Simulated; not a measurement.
# PdTe2: the cell at several levels of theory

How does the equilibrium cell of PdTe2 in the CdI2-type structure depend on the functional? It is relaxed with PBE-D3(BJ) and r2SCAN+rVV10. This is a trial cell built on a prototype, not taken from a measured structure, and it needn't be the compound's ground state.

The runs shown are made with an electronic-structure code. PAW datasets, plane waves, zero pressure. No spin polarisation. The prototype was imposed, so other structures may be more stable.

**The experiment to reproduce.**

“Electronic transport properties of intermediately coupled superconductors: PdTe2 and Cu0.04PdTe2”, 2017, arxiv:1704.07194 reports, for a powder of Te2Pd at 300 K: lattice constant a 4.0368 Å; lattice constant c 5.1319 Å.

How close the calculation comes is told below.

### 1 The cell

This is the cell as the run starts from it, not yet at rest; its lengths are not the crystal's.

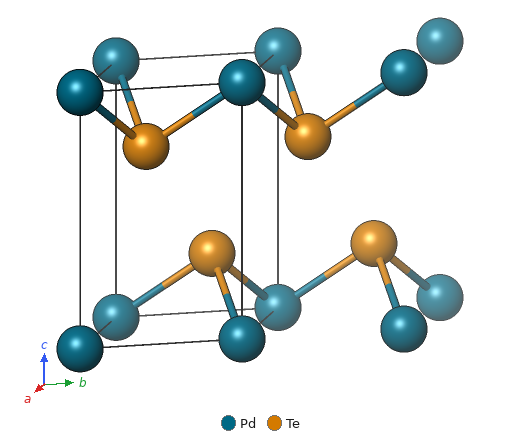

The cell seen slightly off an axis (palladium blue, tellurium orange). 1×2×1 cells are drawn.

Coordinates:

```cif
data_structure
_symmetry_space_group_name_H-M 'P-3m1'
_symmetry_Int_Tables_number 164
_cell_length_a 4.1951
_cell_length_b 4.1951
_cell_length_c 6.4422
_cell_angle_alpha 90.000
_cell_angle_beta 90.000
_cell_angle_gamma 120.000
_cell_volume 98.18
loop_
_atom_site_label
_atom_site_type_symbol
_atom_site_symmetry_multiplicity
_atom_site_Wyckoff_symbol
_atom_site_fract_x
_atom_site_fract_y
_atom_site_fract_z
_atom_site_occupancy
Pd1 Pd 1 a 0.00000 0.00000 0.00000 1
Te1 Te 2 d 0.33333 0.66667 0.26460 1
```

### 2 Relaxation with PBE-D3(BJ)

Input file input.yaml:

```yaml
crystal:
  lattice:
    - [4.1950634, 0.0, 0.0]
    - [-2.0975317, 3.6330314749, 0.0]
    - [0.0, 0.0, 6.44222758]
  atoms:
    - { symbol: Pd, position: [0.0, 0.0, 0.0] }
    - { symbol: Te, position: [0.3333333333, 0.6666666667, 0.2646000578] }
    - { symbol: Te, position: [0.6666666667, 0.3333333333, 0.7353999422] }
kpoints:
  mp_grid: { grid: [6, 6, 4] }
hamiltonian:
  xc: pbe
  dispersion: d3bj
scf:
  occupations: { method: fermi_dirac, width: 0.02 }
relax:
  f_tol: 0.005
  cell: {}
```

Started as:

```bash
> dft run input.yaml --threads 4 --pin off --max-ram 7372MiB --backend cpu --events-out ev --progress --plain --runs-dir out
```

The log of the run:

```text
Warning: RAYON_NUM_THREADS=4 ignored (pool sized by the plan → 4); use --threads N
Engine: dft, x86_64-unknown-linux-gnu
Pseudopotentials: kind: paw
Pseudopotential: Pd, paw, valence charge 18, recommended cutoff 420 eV (normal), Pd.paw
Pseudopotential: Te, paw, valence charge 16, recommended cutoff 420 eV (normal), Te.paw
Functional definition: PBE
  parameter kappa = 0.804
  parameter beta = 0.06672455060314922
  exchange = pbe_x(kappa = kappa, mu = beta*pi^2/3)
  correlation = pbe_c(beta = beta)
Crystal: 3 atoms, lattice volume = 98.185 Å³
Basis set: ecut = 420 eV, 1911 PW (Γ), exchange–correlation on 60×60×90 points (8 copies of the dense FFT grid, shifted against one another)
Bands: 30, of which v1, the nominal top of the filled ones, is band 25 counted from 1 (24 counted from 0)
Symmetry: 12 space group operations
Space group: P-3m1 (ITA 164), of the structure as read, at distance tolerance 4.6e-5 Å
k-points: 24 of 144
Non-local potential: Pd, projectors of the file, l = 0: 2, l = 1: 2, l = 2: 2, l = 3: 1
Non-local potential: Te, projectors of the file, l = 0: 2, l = 1: 2, l = 2: 2, l = 3: 2
PAW form: soft (Blöchl's): semilocal exchange-correlation on the pseudo side does not see the compensation charge
PAW one-centre angular grid: Pd, 590 points (default); XC on 64 Gauss nodes
PAW one-centre angular grid: Te, 590 points (default); XC on 64 Gauss nodes
Initial density: superposition of atomic densities (neutral atoms: chi_scale 0, normalization atom), corrected by the library's trained network
Initial wavefunctions: pseudopotential atomic-orbital guess
Functional: x = pbe(κ = 0.804, μ = 0.2195149727645171), c = pbe(β = 0.06672455060314922)
SCF iter   1: F=—  HF=-20933.879112 eV  |F-HF|=—  |Δ(HF+E_count)|=         —  Δρ=2.20e-3  dr2=9.43e-3  ethr=1.77e-3  ⟨swp⟩=7.0  Hψ=3205  notcnv=0
preconditioner: auto → LDOS  [insulator: Δε(μ)=0.050 eV  Ē_g=7.364 eV  σ=0.020 eV  W_gap=0.53  n_scr=22 (ndim 8)  ℏωp=17.6 eV  f_vac=0.034  D(μ)=2.72/eV (n_scr^D=22)  ε∞_Penn≈6.7  β→1.0]
SCF iter   2: F=—  HF=-20933.879116 eV  |F-HF|=—  |Δ(HF+E_count)|=   3.19e-6  Δρ=1.25e-3  dr2=1.75e-3  ethr=1.89e-5  ⟨swp⟩=2.6  Hψ=1318  notcnv=0  defer=10
SCF iter   3: F=—  HF=-20933.878950 eV  |F-HF|=—  |Δ(HF+E_count)|=   1.66e-4  Δρ=3.01e-4  dr2=9.54e-5  ethr=3.50e-6  ⟨swp⟩=2.7  Hψ=1188  notcnv=0  defer=10
SCF iter   4: F=—  HF=-20933.878933 eV  |F-HF|=—  |Δ(HF+E_count)|=   1.70e-5  Δρ=5.24e-5  dr2=1.94e-6  ethr=1.91e-7  ⟨swp⟩=3.0  Hψ=1376  notcnv=0  defer=10
SCF iter   5: F=—  HF=-20933.878935 eV  |F-HF|=—  |Δ(HF+E_count)|=   1.88e-6  Δρ=1.25e-5  dr2=1.32e-7  ethr=3.88e-9  ⟨swp⟩=2.0  Hψ=973  notcnv=0  defer=10
SCF iter   6: F=-20933.878935 eV  HF=-20933.878935 eV  |F-HF|=1.46e-8  |Δ(HF+E_count)|=   1.48e-7  Δρ=5.25e-6  dr2=2.77e-8  ethr=2.00e-10  ⟨swp⟩=5.0  Hψ=2506  notcnv=0
WARN: dispersion: an atom stands within reach of a switch of its C6 between two reference coordination numbers of its element: through that C6 alone, e_disp changes by 0.025 eV or more while the distances to its neighbours run over a stretch of 0.05 Å that contains this geometry (sites counted from 0 in the run's list of atoms or, in a supercell that it derives, in that cell's: here a list of 3) — site 0 (Pd): coordination number 3.993 (about 3.60 to 4.38 with every neighbour 0.05 Å farther or nearer), switch near 3.786 between the references 5.710 (weight 1.00) and 1.863 (weight 0.00), e_disp changing by some 0.03 eV. This is how the published method behaves, and the energy and the forces stay consistent. Where you compare this geometry's total energy with another's, compare their components.e_disp too, and, where the geometries are yours to choose, keep both on one side of the switch, which a site's coordination number tells: a relaxation that ends in reach of it can search the other side under relax.adjacent_minimum: search, except where no move that the cell, the constraints and the symmetry allow carries the atom there
SCF 1 converged in 6 iterations: F = -20933.878935 eV  dr2 = 2.77e-8
relax step   1: F+E_penalty+E_count = -20933.87893512 eV  Δ(F+E_penalty+E_count) = +0.000e0 eV  max|allowed force component| = 1.365e0 eV/Å  Δτ_max = 0.0000 Å  P = -11.935 GPa  Ω = 98.185 Å³  (6 SCF iters, dr2 threshold 1.00e-7 eV, accepted)
Crystal: 3 atoms, lattice volume = 87.165 Å³
Basis set: ecut = 420 eV, 1725 PW (Γ), exchange–correlation on 60×60×90 points (8 copies of the dense FFT grid, shifted against one another)
Initial density: handed on by an earlier stage of this run
Initial wavefunctions: those handed on with the density
iter 1 solved again at ethr=1.14e-3 eV; its pass at ethr=3.10e-3 eV (dr2=5.71e-1 eV) is discarded
SCF iter   1: F=—  HF=-20934.892789 eV  |F-HF|=—  |Δ(HF+E_count)|=         —  Δρ=2.02e-2  dr2=5.80e-1  ethr=1.14e-3  ⟨swp⟩=1.0  Hψ=3994  notcnv=0
preconditioner: auto → LDOS  [insulator: Δε(μ)=0.096 eV  Ē_g=8.024 eV  σ=0.020 eV  W_gap=0.59  n_scr=22 (ndim 8)  ℏωp=18.7 eV  f_vac=0.030  D(μ)=2.23/eV (n_scr^D=22)  ε∞_Penn≈6.4  β→1.0]
SCF iter   2: F=—  HF=-20934.818584 eV  |F-HF|=—  |Δ(HF+E_count)|=   7.42e-2  Δρ=5.98e-3  dr2=1.49e-2  ethr=1.14e-3  ⟨swp⟩=2.1  Hψ=988  notcnv=0
SCF iter   3: F=—  HF=-20934.823120 eV  |F-HF|=—  |Δ(HF+E_count)|=   4.54e-3  Δρ=2.83e-3  dr2=8.65e-3  ethr=2.99e-5  ⟨swp⟩=2.2  Hψ=1622  notcnv=0  defer=11
SCF iter   4: F=—  HF=-20934.822110 eV  |F-HF|=—  |Δ(HF+E_count)|=   1.01e-3  Δρ=1.13e-3  dr2=1.39e-3  ethr=1.73e-5  ⟨swp⟩=3.0  Hψ=1306  notcnv=0  defer=11
SCF iter   5: F=—  HF=-20934.821933 eV  |F-HF|=—  |Δ(HF+E_count)|=   1.77e-4  Δρ=1.92e-4  dr2=8.92e-5  ethr=2.78e-6  ⟨swp⟩=2.5  Hψ=1067  notcnv=0  defer=11
SCF iter   6: F=—  HF=-20934.821919 eV  |F-HF|=—  |Δ(HF+E_count)|=   1.38e-5  Δρ=5.50e-5  dr2=4.03e-6  ethr=1.78e-7  ⟨swp⟩=3.0  Hψ=1221  notcnv=0  defer=11
SCF iter   7: F=-20934.821920 eV  HF=-20934.821920 eV  |F-HF|=1.96e-8  |Δ(HF+E_count)|=   8.26e-7  Δρ=1.85e-5  dr2=2.51e-7  ethr=6.00e-10  ⟨swp⟩=3.9  Hψ=3061  notcnv=0
SCF 2 converged in 7 iterations: F = -20934.821920 eV  dr2 = 2.51e-7
relax step   2: F+E_penalty+E_count = -20934.82192025 eV  Δ(F+E_penalty+E_count) = -9.430e-1 eV  max|allowed force component| = 6.229e-1 eV/Å  Δτ_max = 0.1134 Å  P = -7.032 GPa  Ω = 87.165 Å³  energy of the carried Pulay correction = +1.837e-3 eV  (7 SCF iters, dr2 threshold 3.00e-7 eV, accepted)
Crystal: 3 atoms, lattice volume = 78.813 Å³
Basis set: ecut = 420 eV, 1555 PW (Γ), exchange–correlation on 60×60×90 points (8 copies of the dense FFT grid, shifted against one another)
iter 1 solved again at ethr=5.31e-4 eV; its pass at ethr=3.10e-3 eV (dr2=2.66e-1 eV) is discarded
SCF iter   1: F=—  HF=-20935.106749 eV  |F-HF|=—  |Δ(HF+E_count)|=         —  Δρ=1.37e-2  dr2=2.70e-1  ethr=5.31e-4  ⟨swp⟩=1.1  Hψ=3819  notcnv=0
preconditioner: auto → LDOS  [insulator: Δε(μ)=0.126 eV  Ē_g=8.666 eV  σ=0.020 eV  W_gap=0.50  n_scr=22 (ndim 8)  ℏωp=19.6 eV  f_vac=0.026  D(μ)=3.48/eV (n_scr^D=22)  ε∞_Penn≈6.1  β→1.0]
SCF iter   2: F=—  HF=-20935.071365 eV  |F-HF|=—  |Δ(HF+E_count)|=   3.54e-2  Δρ=4.29e-3  dr2=2.42e-2  ethr=5.31e-4  ⟨swp⟩=2.0  Hψ=844  notcnv=0
SCF iter   3: F=—  HF=-20935.071898 eV  |F-HF|=—  |Δ(HF+E_count)|=   5.34e-4  Δρ=2.39e-3  dr2=5.11e-3  ethr=4.84e-5  ⟨swp⟩=2.9  Hψ=1018  notcnv=0  defer=4
SCF iter   4: F=—  HF=-20935.071275 eV  |F-HF|=—  |Δ(HF+E_count)|=   6.23e-4  Δρ=5.27e-4  dr2=2.30e-4  ethr=1.02e-5  ⟨swp⟩=2.0  Hψ=1085  notcnv=0  defer=6
SCF iter   5: F=—  HF=-20935.071233 eV  |F-HF|=—  |Δ(HF+E_count)|=   4.22e-5  Δρ=1.55e-4  dr2=2.19e-5  ethr=4.60e-7  ⟨swp⟩=2.1  Hψ=1269  notcnv=0  defer=6
SCF iter   6: F=—  HF=-20935.071229 eV  |F-HF|=—  |Δ(HF+E_count)|=   4.23e-6  Δρ=4.33e-5  dr2=2.07e-6  ethr=4.38e-8  ⟨swp⟩=2.0  Hψ=1214  notcnv=0  defer=6
SCF iter   7: F=-20935.071229 eV  HF=-20935.071229 eV  |F-HF|=3.08e-8  |Δ(HF+E_count)|=   5.29e-7  Δρ=1.66e-5  dr2=2.03e-7  ethr=6.00e-10  ⟨swp⟩=5.2  Hψ=2527  notcnv=0
SCF 3 converged in 7 iterations: F = -20935.071229 eV  dr2 = 2.03e-7
relax step   3: F+E_penalty+E_count = -20935.07122923 eV  Δ(F+E_penalty+E_count) = -2.493e-1 eV  max|allowed force component| = 4.374e-1 eV/Å  Δτ_max = 0.0400 Å  P = +0.114 GPa  Ω = 78.813 Å³  energy of the carried Pulay correction = +3.382e-3 eV  (7 SCF iters, dr2 threshold 3.00e-7 eV, accepted)
[... 12 lines left out ...]
relax step   4: F+E_penalty+E_count = -20935.22753419 eV  Δ(F+E_penalty+E_count) = -1.563e-1 eV  max|allowed force component| = 2.100e-1 eV/Å  Δτ_max = 0.1195 Å  P = -0.051 GPa  Ω = 74.596 Å³  energy of the carried Pulay correction = +4.220e-3 eV  (7 SCF iters, dr2 threshold 3.00e-7 eV, accepted)
[... 11 lines left out ...]
relax step   5: F+E_penalty+E_count = -20935.31315947 eV  Δ(F+E_penalty+E_count) = -8.563e-2 eV  max|allowed force component| = 2.991e-2 eV/Å  Δτ_max = 0.0659 Å  P = +0.386 GPa  Ω = 71.977 Å³  energy of the carried Pulay correction = +4.760e-3 eV  (6 SCF iters, dr2 threshold 3.00e-7 eV, accepted)
[... 11 lines left out ...]
relax step   6: F+E_penalty+E_count = -20935.32381352 eV  Δ(F+E_penalty+E_count) = -1.065e-2 eV  max|allowed force component| = 1.120e-2 eV/Å  Δτ_max = 0.0206 Å  P = +0.852 GPa  Ω = 70.925 Å³  energy of the carried Pulay correction = +4.983e-3 eV  (6 SCF iters, dr2 threshold 3.00e-7 eV, accepted)
[... 11 lines left out ...]
relax step   7: F+E_penalty+E_count = -20935.32549973 eV  Δ(F+E_penalty+E_count) = -1.686e-3 eV  max|allowed force component| = 1.884e-2 eV/Å  Δτ_max = 0.0130 Å  P = -0.335 GPa  Ω = 72.114 Å³  energy of the carried Pulay correction = +4.732e-3 eV  (6 SCF iters, dr2 threshold 3.00e-7 eV, accepted)
[... 12 lines left out ...]
relax step   8: F+E_penalty+E_count = -20935.32609622 eV  Δ(F+E_penalty+E_count) = -5.965e-4 eV  max|allowed force component| = 4.983e-3 eV/Å  Δτ_max = 0.0018 Å  P = -0.013 GPa  Ω = 71.791 Å³  energy of the carried Pulay correction = +4.799e-3 eV  (6 SCF iters, dr2 threshold 3.00e-7 eV, accepted)
Basis set: ecut = 420 eV, 1397 PW (Γ), exchange–correlation on 60×60×72 points (8 copies of the dense FFT grid, shifted against one another)
Initial wavefunctions: pseudopotential atomic-orbital guess (no wavefunctions were taken with the density)
iter 1 solved again at ethr=5.76e-8 eV; its pass at ethr=3.10e-3 eV (dr2=2.88e-5 eV) is discarded
SCF iter   1: F=—  HF=-20935.321829 eV  |F-HF|=—  |Δ(HF+E_count)|=         —  Δρ=3.87e-4  dr2=1.63e-5  ethr=5.76e-8  ⟨swp⟩=3.8  Hψ=5058  notcnv=0
preconditioner: auto → Resta (q_TF=auto, 2.569 Å⁻¹)  ε∞=6.4  [insulator: Δε(μ)=0.129 eV  Ē_g=8.867 eV  σ=0.020 eV  W_gap=0.62  n_scr=22 (ndim 8)  ℏωp=20.6 eV  f_vac=0.006  D(μ)=3.29/eV (n_scr^D=22)  ε∞_Penn≈6.4]
SCF iter   2: F=—  HF=-20935.321850 eV  |F-HF|=—  |Δ(HF+E_count)|=   2.09e-5  Δρ=1.96e-4  dr2=4.74e-6  ethr=3.25e-8  ⟨swp⟩=2.0  Hψ=1303  notcnv=0
SCF iter   3: F=—  HF=-20935.321852 eV  |F-HF|=—  |Δ(HF+E_count)|=   1.51e-6  Δρ=3.25e-5  dr2=1.31e-7  ethr=9.47e-9  ⟨swp⟩=2.0  Hψ=1272  notcnv=0
SCF iter   4: F=—  HF=-20935.321852 eV  |F-HF|=—  |Δ(HF+E_count)|=   2.31e-7  Δρ=4.29e-6  dr2=4.02e-9  ethr=2.61e-10  ⟨swp⟩=2.0  Hψ=1297  notcnv=0
SCF iter   5: F=—  HF=-20935.321852 eV  |F-HF|=—  |Δ(HF+E_count)|=   3.48e-9  Δρ=5.32e-7  dr2=1.65e-10  ethr=8.04e-12  ⟨swp⟩=2.0  Hψ=934  notcnv=0
SCF iter   6: F=-20935.321852 eV  HF=-20935.321852 eV  |F-HF|=3.64e-12  |Δ(HF+E_count)|=  7.28e-12  Δρ=1.59e-7  dr2=2.03e-11  ethr=1.00e-12  ⟨swp⟩=6.3  Hψ=3330  notcnv=0
SCF 9 converged in 6 iterations: F = -20935.321852 eV  dr2 = 2.03e-11
relax step   9: F+E_penalty+E_count = -20935.32185174 eV  Δ(F+E_penalty+E_count) = +4.244e-3 eV  max|allowed force component| = 4.751e-3 eV/Å  Δτ_max = 0.0000 Å  P = -0.015 GPa  Ω = 71.791 Å³  stress off target by 4.90e-2 GPa  SCF on the basis re-selected at this cell (its energy is not comparable with the rows above)  (6 SCF iters)
basis re-selected at this cell: Δ(F+E_penalty+E_count) = +4.244e-3 eV, ΔP = -0.002 GPa vs the last step (what re-selecting the basis moved, of the pressure what is left beyond the Pulay correction that the steps carried, after the strain that the cell walked since its last selection, with what the two solves' SCF thresholds leave and, on support functions, any second-order correction that the steps lacked; it is no measure of the basis error at this ecutwfc). The dense FFT grid was sized anew with the basis: this SCF ran on 30×30×36 points, the steps before it on 30×30×45, so part of this shift can come from that change (see relax.cell in the input reference). This SCF's stress stands 4.90e-2 GPa from its target on what of the cell is left free (relax.cell.stress_tol is 5.00e-2 GPa) and its largest allowed force component is 4.75e-3 eV/Å (relax.f_tol is 5.00e-3 eV/Å): within both
SCF converged after 6 iterations
Free energy (F): -20935.321852 eV
Harris-Foulkes:  -20935.321852 eV  (|F-HF|=3.64e-12)
Internal energy: -20935.317958 eV  (E = F + TS)
E sigma→0 (E₀):  -20935.319905 eV
Entropy (-TS):   -0.003894 eV (-1.298 meV/atom)
Fermi energy:    13.213449 eV
--- Per-component energies (eV) ---
  E_band       = -669.768977
  E_kinetic    = 876.795514
  E_local      = -4624.888253  (includes V_loc(G=0)·N_el)
  E_nonlocal   = -403.936845
  E_hartree    = 2496.852815
  E_xc         = -418.574115
  E_vxc        = -421.770899  (∫ρ·V_xc dr)
  E_paw        = -13075.146789  (= ΣΔE_a)
  E_vpaw       = -1089.674179  (= ΣTr[D̂ρ^β])
  E_aug_tail   = -0.000184  (compensation charges beyond the density's cutoff)
  E_ewald      = -5784.791817
  E_disp       = -1.628284  (pairwise vdW)
  E_smearing   = -0.003894  (= −TS)
  E_closure    = 0.000000  (closes the sum)
  Σ components = -20935.321852   (vs F -20935.321852, Δ=0.00e0)
--- Forces (eV/Å), atoms counted from 1 ---
  atom   1  Pd     0.00000000     0.00000000     0.00000000
  atom   2  Te    -0.00000000    -0.00000000    -0.00475138
  atom   3  Te     0.00000000     0.00000000     0.00475138
  max |Σ_I F_I| component: 5.78e-19 eV/Å
--- Stress (GPa, compression-positive) ---
        0.001609      -0.000000       0.000000
       -0.000000       0.001609      -0.000000
        0.000000      -0.000000      -0.048982
  P = ⅓ Tr σ = -0.0153 GPa (-0.153 kbar)
--- Relaxed structure (8 steps of the walk, 8 accepted, 1 SCFs on fresh bases) ---
  F+E_penalty+E_count = -20935.32185174 eV   max|allowed force component| = 4.751e-3 eV/Å   (the final SCF, on the basis selected at the relaxed cell)
  cell:  # Å, volume = 71.7911 Å³
    - [4.04731322828985, 7.516063028644047e-34, -1.3427534186705749e-16]
    - [-2.023656614144925, 3.5050760727718178, 3.356883546676438e-17]
    - [-2.0620244039416846e-16, -5.952551723456543e-17, 5.060648311485373]
  atoms:
    - { symbol: Pd, position: [-2.714917873594229e-35, -5.190724101652947e-35, 7.418412301374843e-68] }
    - { symbol: Te, position: [0.33333333333333326, 0.6666666666666665, 0.27101445488555076] }
    - { symbol: Te, position: [0.6666666666666666, 0.33333333333333326, 0.7289855451144492] }
```

Run time: 7.1 s. Hardware: 4 threads of Intel Xeon Platinum 8488C (Sapphire Rapids), shared host; peak memory 0.52 GiB.

The steps:

| step | energy change (meV/atom) | largest force (eV/Å) | pressure (GPa) | volume (Å³/atom) |
| --- | --- | --- | --- | --- |
| 1 | 0.0 | 1.3648 | -11.93 | 32.728 |
| 2 | -314.3 | 0.6229 | -7.03 | 29.055 |
| 3 | -397.4 | 0.4374 | 0.11 | 26.271 |
| 4 | -449.5 | 0.2100 | -0.05 | 24.865 |
| 5 | -478.1 | 0.0299 | 0.39 | 23.992 |
| 6 | -481.6 | 0.0112 | 0.85 | 23.642 |
| 7 | -482.2 | 0.0188 | -0.34 | 24.038 |
| 8 | -482.4 | 0.0050 | -0.01 | 23.930 |
| 9 | -481.0 | 0.0048 | -0.02 | 23.930 |

Step 9 solves the same cell on a plane-wave basis chosen anew, so the energy can jump there without a move.

The table lists every geometry solved, with passes on a fresh basis, whose energies don't compare exactly with the rows above.

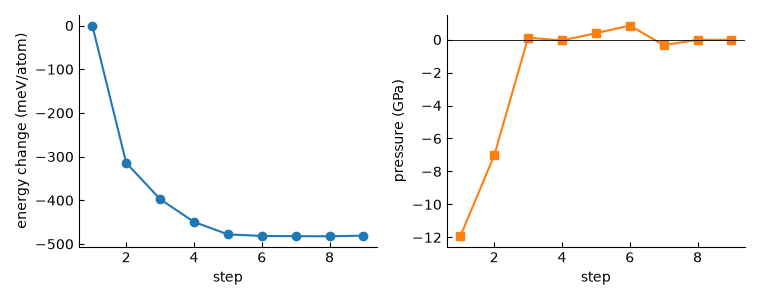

Energy (left) and pressure (right) by step.

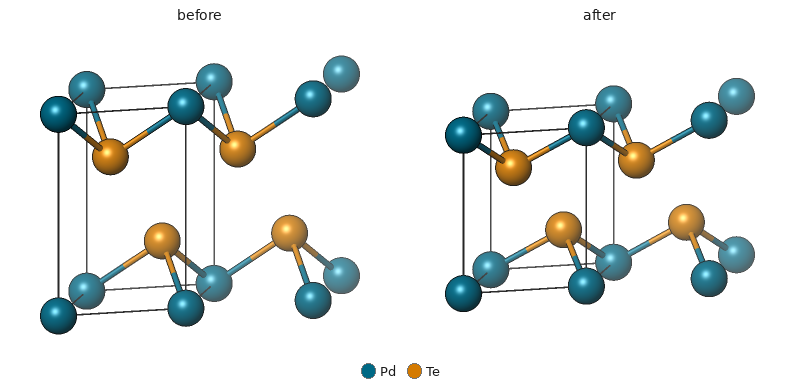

Before and after, at one scale.

|  | before | after | change |
| --- | --- | --- | --- |
| a (Å) | 4.195 | 4.047 | -3.52 % |
| c (Å) | 6.442 | 5.061 | -21.45 % |
| volume (Å³/atom) | 32.728 | 23.930 | -26.88 % |
| shortest distance (Å) | 2.962 | 2.709 | -8.52 % |
| space group | P-3m1 | P-3m1 | same |

[end of part 1 of 2]
